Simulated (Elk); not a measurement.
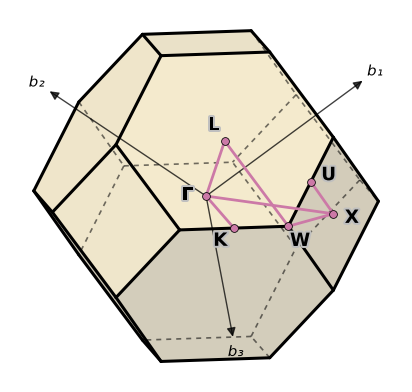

The figure shows the first Brillouin zone with its special points and a band path. Crystal: InSb, a calculation's input that goes back to an entry of the Crystallography Open Database (an earlier step may have relaxed or displaced it). All values are computed from the atomic coordinates in the standard setting (tolerance 0.002 Å).

Labels and path follow the convention of Hinuma et al. (2017), as computed by seekpath; the arrows show the directions of the reciprocal primitive vectors b₁, b₂, b₃.

### What lattice type do the shape and the labels point to?

A face-centred cubic lattice (cF; extended symbol cF2). The zone is a truncated octahedron in its combinatorial type: 14 faces (6 with 4 edges, 8 with 6 edges), 36 edges, 24 vertices.

### In which order does the conventional band path visit the special points?

Γ–X–U | K–Γ–L–W–X

Run time: the run behind this (2 atoms in its input) took 3.5 min of wall time on one thread (processor not recorded). Command: `OMP_NUM_THREADS=1 elk`.
